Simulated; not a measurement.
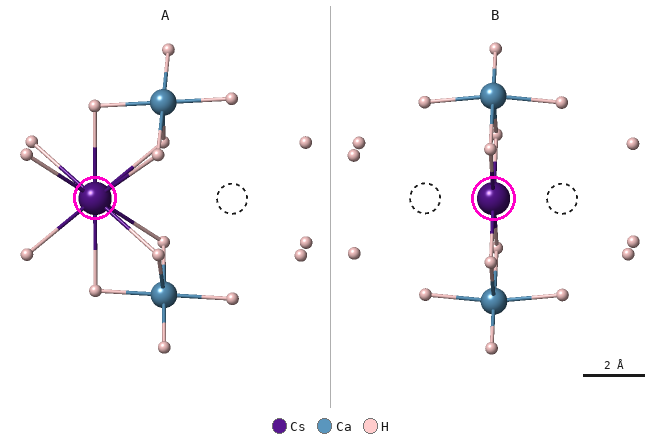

A vacancy jump of caesium in CsCaH3 (Pm-3m phase), in a cell of charge −1 (on a uniform background) with 19 atoms, whose images lie 7.9 Å apart. One frame is the relaxed vacancy; in the other the neighbouring Cs atom (ringed) was set half-way along its jump of 4.54 Å and all atoms were relaxed in the symmetry of that start. Dashed circles mark empty sites. The picture is a ball-and-stick view of the slice 3.8 Å thick through the jump, out to 5.5 Å from its middle, seen across the jump.

Method: DFT PBEsol, scalar-relativistic, plane waves, PAW. (plane-wave cutoff 420 eV; k-point mesh 4 × 4 × 4; occupations gaussian; smearing width 0.05 eV; no spin polarisation; atoms relaxed in a fixed cell; force threshold 0.02 eV/Å).

Which frame is the half-way one, and how far apart are the two in energy?

Frame B is the half-way start after relaxation. It lies 1.68 eV above the relaxed vacancy. The atom stays half-way, on the straight line. The symmetry of the start was kept and can hold it there, so for a path with one hump at the middle this is the barrier or an upper bound to it. There it has 4 H as nearest neighbours, the closest at 2.67 Å. The gap on the mesh is 2.86 eV with the relaxed vacancy and 2.76 eV half-way.

Limits of the set-up: the periodic images lie only 7.9 Å apart, so the values are limited by the cell's size; the cell is charged, on a uniform background, and energies carry no finite-size correction.

Run times: of two of the runs behind this (PBEsol relaxation; inputs of 19 atoms), the shorter took 4 s of wall time and the longer 8.9 s, on 4 threads of AMD EPYC 9R45 (Zen 5). Launch command: `dft run input.yaml --threads 4 --pin off --max-ram 9216MiB --backend cpu --events-out ev --progress --plain --runs-dir out`. The hosts were shared with other jobs. The program was a development build.
